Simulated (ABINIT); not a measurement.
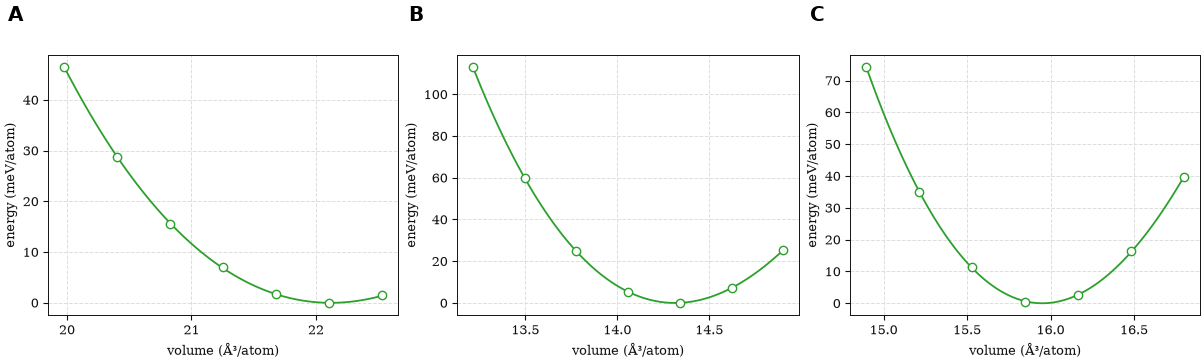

Each panel shows the energy against volume for one of these solids: BeTe, F-43m (No. 216); Ir, Fm-3m (No. 225); W, Im-3m (No. 229).

Computed with ABINIT 10.8.3: plane-wave DFT, no spin polarisation; energies at scaled volumes of the given cell, shape and fractions fixed, counted from the fit's minimum, third-order Birch-Murnaghan fit. Level: PW91 with D3(BJ).

Which panel belongs to which solid?

A is BeTe (energy from −0.10 meV/atom to 46.43 meV/atom, V0 22.12 Å³/atom, B0 60.3 GPa); B is Ir (energy from 0 meV/atom to 113 meV/atom, V0 14.31 Å³/atom, B0 365 GPa); C is W (energy from 0.36 meV/atom to 74.17 meV/atom, V0 15.95 Å³/atom, B0 307 GPa).

For BeTe, limits of the calculation: pressures at fixed basis lie under the slope of the energies; the cutoff is too low for a sound stress, which is left out.

For Ir, limits of the calculation: pressures at fixed basis lie under the slope of the energies.

For W, limits of the calculation: pressures at fixed basis lie under the slope of the energies; the cutoff is too low for a sound stress, which is left out.

Run times: 3 timed runs behind this (PW91+D3(BJ) equation of state) needed 66 to 82 s of wall time each, on one thread of Arm Neoverse V1 or Arm Neoverse V2. The hosts were shared with other jobs, which can slow a run.
